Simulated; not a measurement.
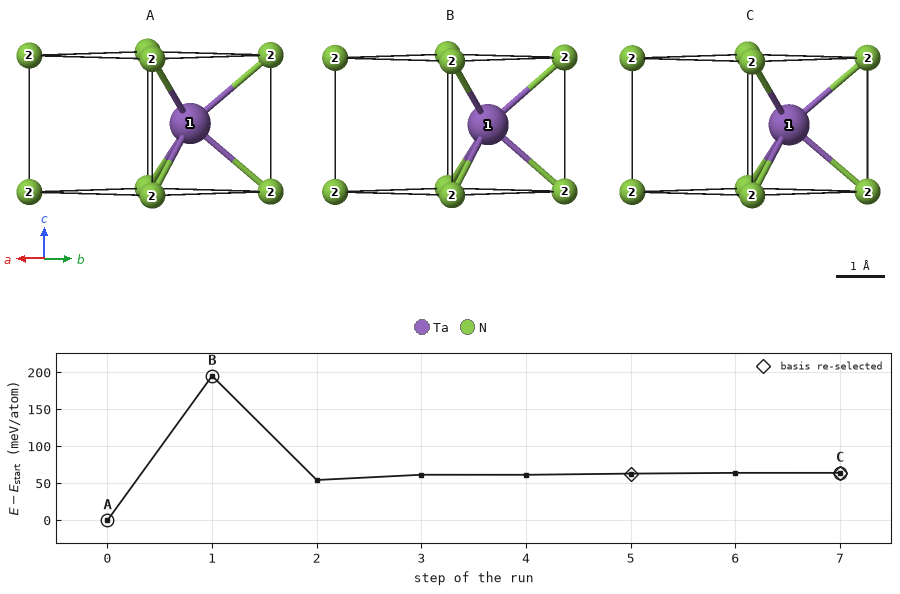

Frames of a relaxation of crystalline TaN (set up in P-6m2), marked on the history of the run. A ball-and-stick model of the cell of the calculation, seen from a free direction.

Case: relaxed at 30 GPa.

All numbers below come from DFT PBEsol, scalar-relativistic, plane waves, PAW. Set-up: plane-wave cutoff 420 eV; k-point mesh 18 × 18 × 14; occupations fermi dirac; smearing width 0.15 eV; target pressure 30 GPa; no spin polarisation; cell and atoms relaxed; force threshold 0.001 eV/Å; at most 60 steps.

### What happens along the run?

The energy rises by 64.3 meV per atom in 5 accepted moves (7 points after the start). With the target pressure of 30 GPa, the enthalpy E + pV changes by −72.5 meV per atom. All forces vanish by symmetry, so only the cell relaxes. The pressure goes from 0.00 to 30.00 GPa. The SCF was repeated twice at an unchanged geometry on a basis and grid sized afresh for the cell, which shifted the energy by 1.6 meV per atom at most. No atom moves by more than 0.005 Å relative to the cell. The volume changes by −6.9 %, with a = b 2.924 → 2.851 Å (−2.5 %), c 2.870 → 2.811 Å (−2.0 %). Among the contacts that change: Ta1–Ta1 2.924 → 2.851 Å, Ta1–Ta1 (another image) 2.870 → 2.811 Å, Ta1–N2 2.216 → 2.165 Å. The space group stays P-6m2 (No. 187). Energy changes below include the shifts from bases selected anew. From step 0 to 1: volume −11.3 %, energy +195 meV per atom. From step 1 to 7: volume +5.0 %, energy −131 meV per atom.

```tsv
step	E − E(0), meV/atom	pressure, GPa	volume, Å³/atom	note
0	0.00	0.00	10.628	
1	195.44	55.61	9.427	
2	54.57	28.12	9.945	
3	61.68	30.00	9.902	
4	61.61	29.99	9.903	
5	63.23	29.73	9.903	same geometry, new basis
6	64.23	30.00	9.897	
7	64.25	30.00	9.897	same geometry, new basis
```

Run time: the PBEsol cell relaxation behind this (2 atoms in its input) took 80 s of wall time on one thread of Arm Neoverse V1, with a peak memory of 0.43 GiB. Launch command: `dft run input.yaml --threads 1 --pin off --max-ram 3072MiB --backend cpu --events-out ev --progress --plain --runs-dir out`. The host was shared with other jobs. The program was a development build.
